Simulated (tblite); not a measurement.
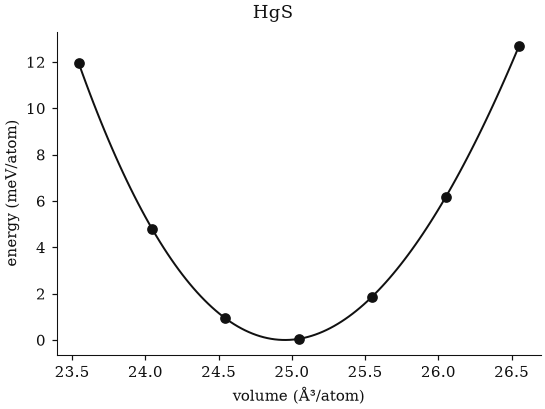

The plot gives the computed energy against volume for HgS, space group F-43m (No. 216).

Structure:
```xyz
2
Lattice="0.0000 2.9259 2.9259 2.9259 0.0000 2.9259 2.9259 2.9259 0.0000" Properties=species:S:1:pos:R:3 pbc="T T T"
Hg    0.0000    0.0000    0.0000
S     4.3888    4.3888    4.3888
```

Calculation (tblite 0.8.0): tight-binding or semiempirical theory, no spin polarisation; energies at scaled volumes of the given cell, shape and fractions fixed, counted from the fit's minimum, third-order Birch-Murnaghan fit. Level: GFN1-xTB.

- k mesh: 1×1×1
- occupations: Fermi–Dirac
- smearing width: 0.05 eV
- potentials: the method's own minimal valence basis
- program settings: supercell 4,4,4

This calculation gives: equilibrium volume 24.95 Å³/atom and bulk modulus 43.9 GPa.

Now Hg is replaced by Be on all its sites, which gives BeS in the same structure. What happens?

The equilibrium volume falls from 24.95 to 14.45 Å³/atom (−42 %) and the bulk modulus rises from 43.9 to 105.6 GPa (+141 %).

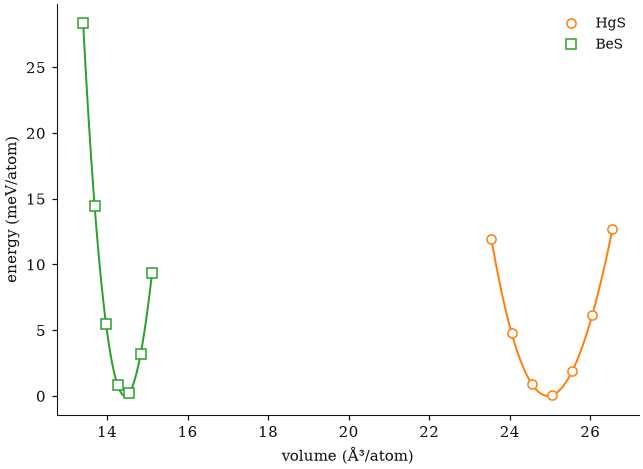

The two results together.

For HgS, limits of the calculation: gamma point supercell; spin-orbit coupling left out, heavy elements.

For BeS, limits of the calculation: gamma point supercell.

V0 and the bulk modulus come from third-order Birch–Murnaghan fits.

Timing: 16 timed runs behind this took 6.8 to 50 s of wall time each (median 7 s), on one thread of Arm Neoverse V1 or Arm Neoverse V2. The hosts were shared with other jobs, which can slow a run.
